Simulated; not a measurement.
Take the following structure.

```
C
1.0
     2.45885    0.00000    0.00000
     0.00000    4.25880    0.00000
     0.00000    0.00000    7.38264
C
8
Direct
  0.50000 0.66670 0.00000
  0.50000 0.33330 0.00000
  0.50000 0.16670 0.50000
  0.50000 0.83330 0.50000
  0.00000 0.66670 0.50000
  0.00000 0.33330 0.50000
  0.00000 0.16670 0.00000
  0.00000 0.83330 0.00000
```

> Summarise the structure in words.

The element is carbon. The structure has Fmmm (No. 69) symmetry and a face-centred orthorhombic lattice. The cell holds eight atoms. The C atoms are each bonded to three C in a trigonal planar arrangement at 1.42 Å. The bonds build C layers parallel to (001).

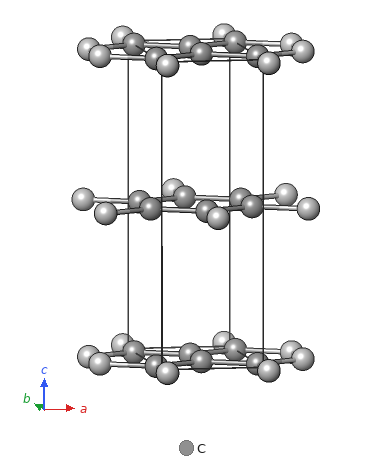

Ball-and-stick representation of a periodic structure, projected slightly off an axis. The conventional unit cell is drawn as a box. Bonds that leave the box are completed with the atoms at their other ends, in fainter colours.

It goes back to a structure as deposited in the Crystallography Open Database. Earlier steps of the study, as a rule a relaxation of our own, may have changed the cell and positions, so they can lie some per cent off the listed ones. It went into a calculation with the program.

Cost: a run of the PBEsol single point behind this (2 atoms in its input) took 4.8 s on one thread of Intel Xeon Platinum 8488C (Sapphire Rapids), with a peak memory of 0.4 GiB. The command was `dft run input.yaml --threads 1 --pin off --max-ram 2560MiB --backend cpu --events-out ev --progress --plain --runs-dir out`. The host was shared, and the program was a development build.
